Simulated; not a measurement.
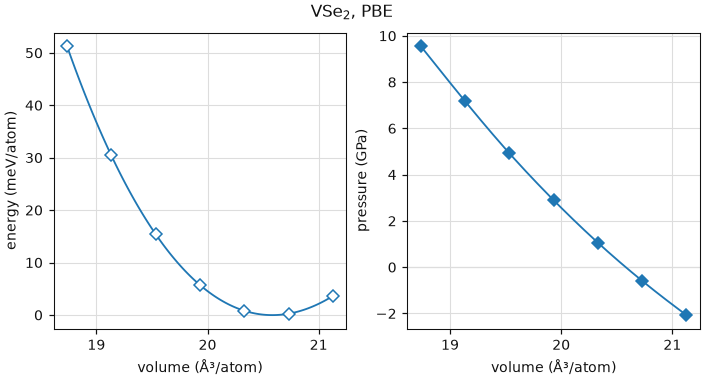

The figure shows the energy and pressure against volume for VSe₂, space group P-3m1 (No. 164).

Structure:
```yaml
crystal:
  lattice:
    - [3.35500, 0.00000, 0.00000]
    - [-1.67750, 2.90552, 0.00000]
    - [0.00000, 0.00000, 6.13400]
  atoms:
    - { symbol: Se, position: [0.66667, 0.33333, 0.75000] }
    - { symbol: Se, position: [0.33333, 0.66667, 0.25000] }
    - { symbol: V, position: [0.00000, 0.00000, 0.00000] }
```

Calculation: plane-wave DFT, collinear spins; energies at scaled volumes of the given cell, shape and fractions fixed, counted from the fit's minimum, third-order Birch-Murnaghan fit. Level: PBE, collinear spin.

- k mesh: 9×9×5
- occupations: Fermi–Dirac
- smearing width: 0.05 eV
- potentials: built-in PAW
- wave cutoff: 420 eV
- density cutoff: 1680 eV

Give the fitted equation-of-state parameters.

Answer. A third-order Birch–Murnaghan fit gives V0 = 20.58 Å³/atom, B0 = 84.6 GPa and B′ = 4.1.

Read off the course of the pressure.

Answer. It falls from 9.56 GPa at volume 18.74 Å³/atom to −2.07 GPa at 21.13 Å³/atom, and changes sign near 20.59 Å³/atom.

Caveats: the atomic fractions, and in a volume scan the shape, are frozen while scaling, which makes layered, chain and framework solids too stiff.

Timing: a run of the PBE equation of state behind this (3 atoms in its input) took 83 s (wall time) on one thread of Intel Xeon at 2.3 GHz. The host was shared, and the program was a development build.
